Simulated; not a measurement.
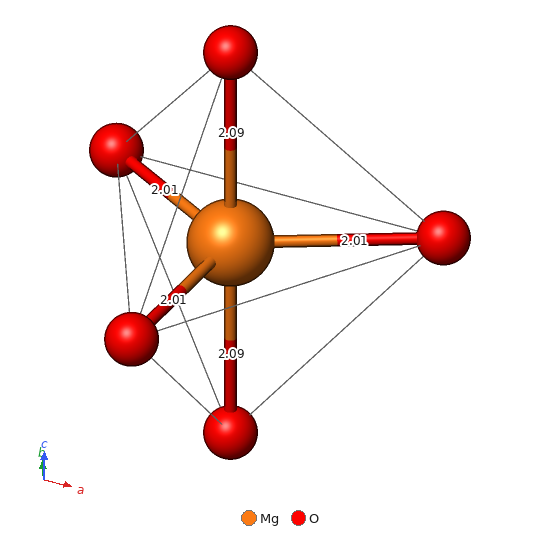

The MgO5 unit about Mg in MgO. Geometry: the structure of a calculation's input, shown in its standard cell.

MgO, space group P6_3/mmc (No. 194), a = 3.486 Å, b = 3.486 Å, c = 4.178 Å, α = 90.00°, β = 90.00°, γ = 120.00°

```csv
site,Wyckoff,x,y,z
Mg,2c,0.6667,0.3333,0.7500
O,2d,0.6667,0.3333,0.2500
```

Q: Compute the usual distortion measures of this polyhedron.

A: It is closest to the trigonal bipyramid.

```tsv
measure	value
mean bond length	2.043 Å
bond-length distortion index (Baur)	0.018
effective coordination number (Hoppe)	4.95
shape measure against the trigonal bipyramid	0.03
shape measure against the square pyramid	5.43
centre off the ligands' centroid by	0.00 Å
polyhedral volume	7.33 Å³
τ5	1.00
```

Run time: the PBE single point behind this (16 atoms in its input) needed 1.9 s of wall time on 4 threads (processor not recorded). The program was a development build.
